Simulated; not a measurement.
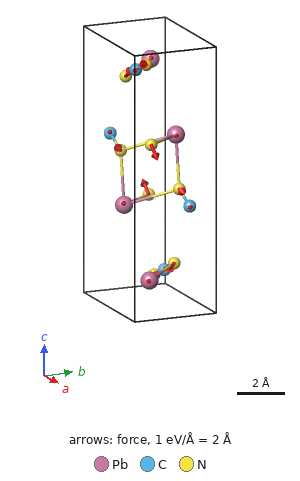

Starting geometry of crystalline PbCN$_{2}$ (built on the database structure type) with the computed forces as red arrows. Style: ball-and-stick. Shown: the cell of the calculation, slightly off an axis.

Theory: DFT, r2SCAN+rVV10, plane waves, PAW.

Input file:
```yaml
crystal:
  lattice:
    - [5.572796521, 0.0, 0.0]
    - [0.0, 3.8516067952, 0.0]
    - [0.0, 0.0, 11.9303550314]
  atoms:
    - { symbol: Pb, position: [0.8908624032, 0.25, 0.1357665207] }
    - { symbol: Pb, position: [0.1091375968, 0.75, 0.8642334793] }
    - { symbol: Pb, position: [0.3908624032, 0.25, 0.3642334793] }
    - { symbol: Pb, position: [0.6091375968, 0.75, 0.6357665207] }
    - { symbol: C, position: [0.6194970848, 0.25, 0.897250292] }
    - { symbol: C, position: [0.3805029152, 0.75, 0.102749708] }
    - { symbol: C, position: [0.1194970848, 0.25, 0.602749708] }
    - { symbol: C, position: [0.8805029152, 0.75, 0.397250292] }
    - { symbol: "N", position: [0.6746798406, 0.75, 0.4387229135] }
    - { symbol: "N", position: [0.3253201594, 0.25, 0.5612770865] }
    - { symbol: "N", position: [0.1746798406, 0.75, 0.0612770865] }
    - { symbol: "N", position: [0.8253201594, 0.25, 0.9387229135] }
    - { symbol: "N", position: [0.0760262386, 0.75, 0.3508544593] }
    - { symbol: "N", position: [0.9239737614, 0.25, 0.6491455407] }
    - { symbol: "N", position: [0.5760262386, 0.75, 0.1491455407] }
    - { symbol: "N", position: [0.4239737614, 0.25, 0.8508544593] }
kpoints:
  mp_grid: { grid: [4, 6, 2] }
hamiltonian:
  xc: r2scan
  dispersion: rvv10
scf:
  occupations: { method: fermi_dirac, width: 0.02 }
relax:
  f_tol: 0.005
  cell: {}
```

**What follows when this structure is relaxed?**

It isn't relaxed: the largest force vector, on N atoms, is 0.45 eV/Å. The final displacements have little in common with the starting forces (cosine between the two patterns 0.06). After 5 accepted moves (9 points after the start) the energy has fallen by 3.9 meV per atom. The largest force component goes from 0.36 to 0.0034 eV/Å. Pressure: −2.44 GPa at the start and 0.01 GPa at the end. The line search rejected the trial steps at points 1, 3, 7 of the run, counted from 0. The SCF was repeated once at an unchanged geometry on a basis and grid sized afresh for the cell, which shifted the energy by 0.1 meV per atom at most. The largest moves relative to the cell, 0.081 Å, are those of N13, N14, N15 and N16. N14 goes along [−1 0 −1]. Largest moves by element: N 0.081 Å, C 0.038 Å, Pb 0.023 Å. The volume changes by −3.0 %, with a 5.573 → 5.534 Å (−0.7 %), b 3.852 → 3.830 Å (−0.6 %), c 11.930 → 11.722 Å (−1.7 %). Some distances before and after: Pb1–N15 2.610 → 2.568 Å, Pb1–N12 2.379 → 2.352 Å, Pb1–N11 2.646 → 2.631 Å, C5–N16 1.222 → 1.215 Å. Bond angles that change, for instance: N11–Pb1–N15 163.6° → 161.1°, Pb1–N12–C5 122.2° → 120.0°. The space group stays Pnma (No. 62). The run took 52 s on 1 × NVIDIA H100 80GB HBM3 with 1 thread of AMD EPYC 7R13 Processor (Zen 3), with other jobs on the host, peak memory 1.3 GiB.
